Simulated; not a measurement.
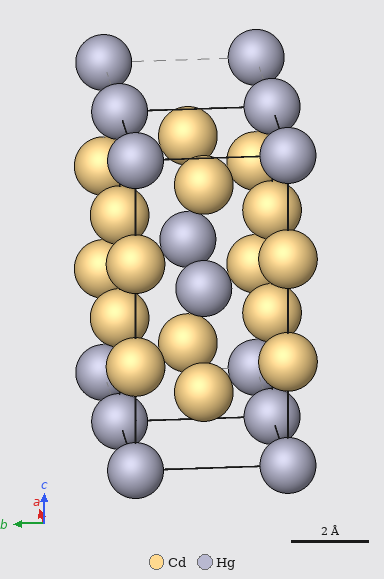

The figure gives a spheres-only picture of the atoms, viewed from a general direction. The picture spans 2×1×1 cells, one conventional unit cell being drawn with solid lines.

Notes on the structure:

- The material is Cd₂Hg.
- The atoms follow space group I4/mmm (No. 139); the Bravais lattice is body-centred tetragonal.
- Cell content 4 Cd, 2 Hg; Z = 2.

Starting structure: a structure listed in the Materials Project. Earlier steps of the study may have refined or changed the cell and positions. It was the input of a calculation with the program.

Run time: the PBE single point behind this (3 atoms in its input) took 7.8 s on one thread (processor not recorded). The program was a development build.
